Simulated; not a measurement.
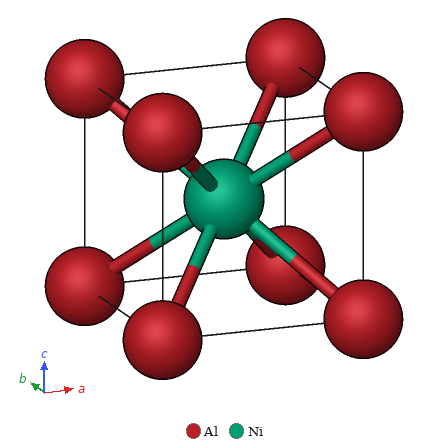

System: AlNi, space group Pm-3m (No. 221). The picture shows the conventional cell.

The given structure:
```
CELL_PARAMETERS angstrom
2.88100 0.00000 0.00000
0.00000 2.88100 0.00000
0.00000 0.00000 2.88100
ATOMIC_POSITIONS crystal
Al 0.00000 0.00000 0.00000
Ni 0.50000 0.50000 0.50000
```

One of the inputs:
```
crystal:
  lattice:
    - [2.881, 0.0, 0.0]
    - [0.0, 2.881, 0.0]
    - [0.0, 0.0, 2.881]
  atoms:
    - { symbol: Al, position: [0.0, 0.0, 0.0] }
    - { symbol: Ni, position: [0.5, 0.5, 0.5], spin: 1.5 }
magnetization:
  spin_polarized: true
kpoints:
  mp_grid: { grid: [13, 13, 13] }
  band_path:
    path:
      - [0.0, 0.0, 0.0]
      - [0.0, 0.5, 0.0]
      - [0.5, 0.5, 0.0]
      - [0.0, 0.0, 0.0]
      - [0.5, 0.5, 0.5]
      - [0.0, 0.5, 0.0]
      - [0.5, 0.5, 0.5]
      - [0.5, 0.5, 0.0]
    npoints: 8
scf:
  occupations: { method: fermi_dirac, width: 0.05 }
hamiltonian:
  xc: pbe
  pseudopotentials: { kind: paw }
output:
  forces: true
  stress: true
  eigenvalues: true
  efg: { contact_densities: true }
  populations: true
  bader: true
  dos: { projected: true, de: 0.2, e_range: [-14, 8] }
```

Calculation: periodic Kohn-Sham DFT of a crystal at fixed atoms, scaled to the stated factor times the given cell; pressure positive in compression. Level: PBE, collinear spin. The state reached is without moments.

method frozen-core PAW; relativity scalar; k mesh 13×13×13; occupations Fermi–Dirac; smearing width 0.05 eV; wave cutoff 420 eV; PAW set soft_2.

V(given) is 11.96 Å³/atom.

What does the calculation give for the pressure against V/V(given)? The V/V(given) takes the values 0.941, 0.980, 1.000, 1.020, 1.060.

The pressure falls from 13.7 GPa at V/V(given) 0.941 to −6.7 GPa at 1.060, and changes sign near 1.012. The volume at zero pressure from a fit of the pressures is 12.1 Å³/atom. The bulk modulus from that fit is 161 GPa.

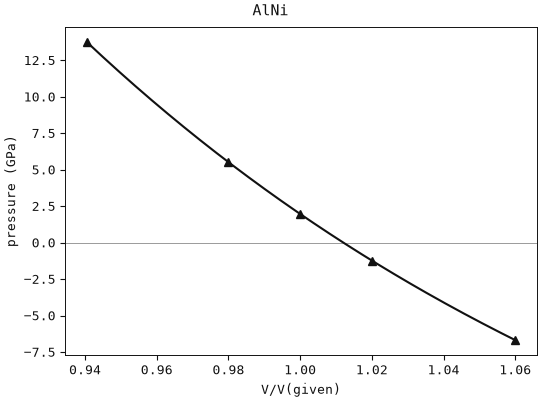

Limits of the calculation: the moment on Ni can depend on the start.

Run times: 5 timed runs behind this (inputs of 2 atoms) needed 5.2 to 17 s of wall time each (median 5.7 s), on one thread of Intel Xeon Platinum 8488C (Sapphire Rapids), where recorded. Some hosts were shared with other jobs. The program was a development build.
